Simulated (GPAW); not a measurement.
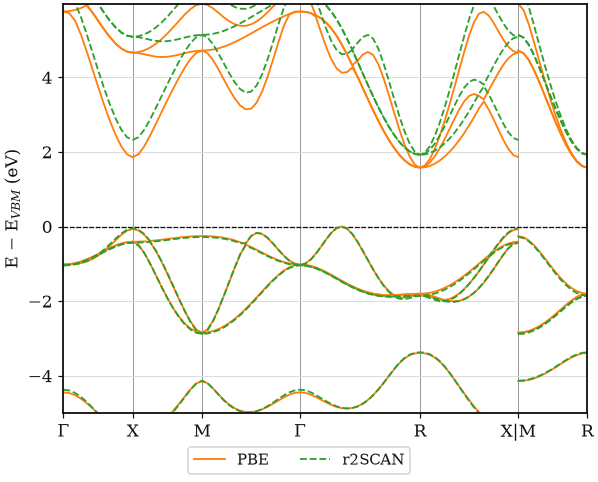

Band structures of CsCl-type TlI, space group Pm-3m, 2 atoms in the cell (cubic a = 4.198 Å), by two methods on the same cell. Each is counted from its own valence-band top.

What changes from one method to the other?

Answer. PBE gives a gap of 1.58 eV along the path and r2SCAN gives a gap of 1.92 eV along the path.

Settings. PBE: PBE with D3 dispersion, GPAW PAW data sets (gpaw-data 1.2.1), newer versions, collinear spin, ferromagnetic start that ends with little or no moment, no spin-orbit coupling, 6×6×6 k mesh, 600 eV cutoff, Fermi-Dirac smearing of 0.05 eV (GPAW 26.7.0). r2SCAN: GPAW PAW data sets (gpaw-data 1.2.1), no spin polarisation, no spin-orbit coupling, 6×6×6 k mesh, 600 eV cutoff, Fermi-Dirac smearing of 0.05 eV (GPAW).

Spin-orbit coupling is left out, which matters for Tl and I. r2SCAN: the PAW data sets were made with another functional.

Of two timed runs behind this (inputs of 2 atoms), the shorter took 2.4 min of wall time and the longer 3.2 min, on one thread of Intel Xeon Platinum 8259CL (Skylake/Cascade Lake) or Intel Xeon Platinum 8488C (Sapphire Rapids). The hosts were shared with other jobs.
